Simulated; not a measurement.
# Co: what the fields show

```yaml
crystal:
  lattice:
    - [2.80464, 0.00000, 0.00000]
    - [0.00000, 2.80464, 0.00000]
    - [0.00000, 0.00000, 2.80464]
  atoms:
    - { symbol: Co, position: [0.00000, 0.00000, 0.00000] }
    - { symbol: Co, position: [0.50000, 0.50000, 0.50000] }
```

Space group Im-3m; a cell that goes back to a database of computed crystals (as listed there, or changed since), not necessarily the ambient phase; spin-polarised.

The calculation used Kohn-Sham DFT of a periodic cell, PBE, built-in PAW.

In a PAW calculation such maps are meaningful between the atoms, not at the nuclei.

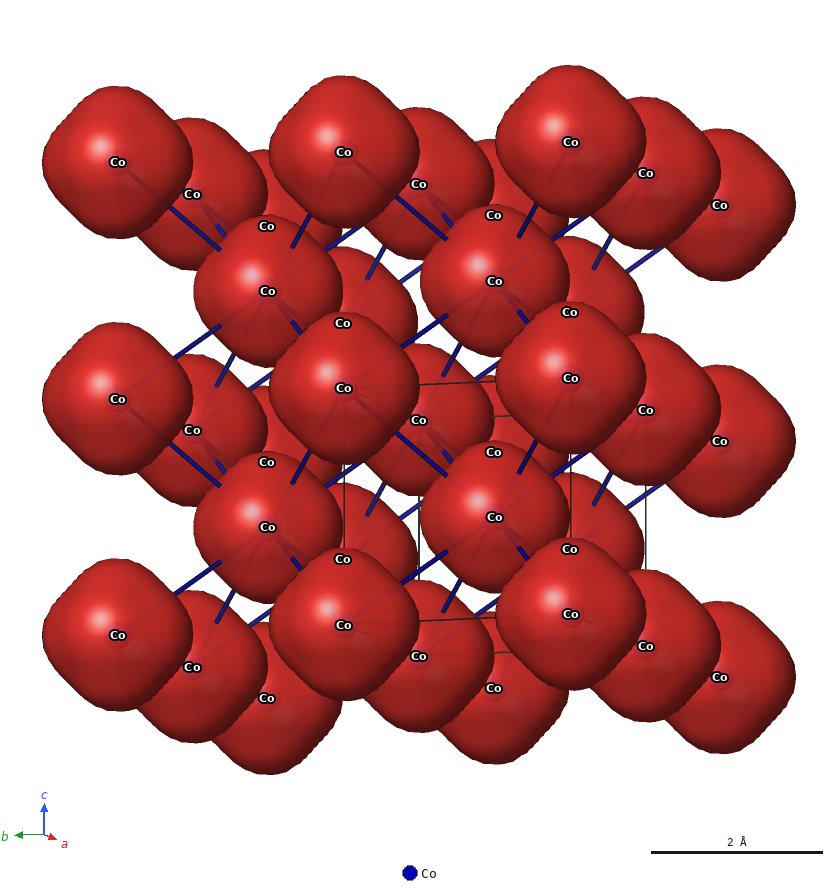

Figure 1. Isosurface of the spin density at +0.1 e/Å³ (red), seen at an oblique angle. Sticks mark near contacts.

Which atoms carry the moments, and with what signs?

The largest spin moments sit on Co: +1.8 μB (×2) in one cell of 2 atoms: parallel main moments, as they must be, since the calculation's own cell holds one magnetic site. The cell of the calculation (1 atoms) carries 1.7 μB of net spin moment.

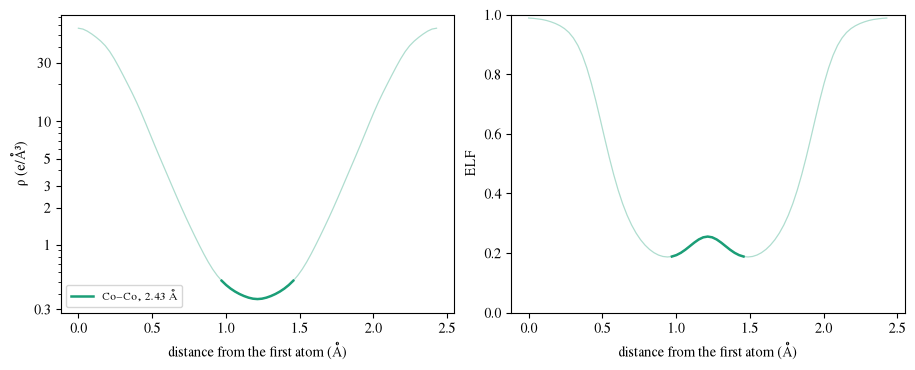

Figure 2. Valence electron density and ELF along straight lines between neighbouring atoms. Thin, pale parts lie inside the atomic spheres.

What can be read from the curves?

Co–Co (2.43 Å): the density is about 0.36 e/Å³ at the midpoint; the ELF is about 0.25 at the midpoint: no shared electron pair shows on this line.

Does the calculation give a band gap?

It is metallic or semimetallic at this level of theory: no gap opens.

The PBE single point behind this took 1.4 s of wall time on one thread of AMD EPYC 9R45 (Zen 5). Launch command: `dft run input.yaml --threads 1 --pin off --max-ram 2560MiB --backend cpu --events-out ev --progress --plain --runs-dir out`. The host was shared with other jobs. The program was a development build.
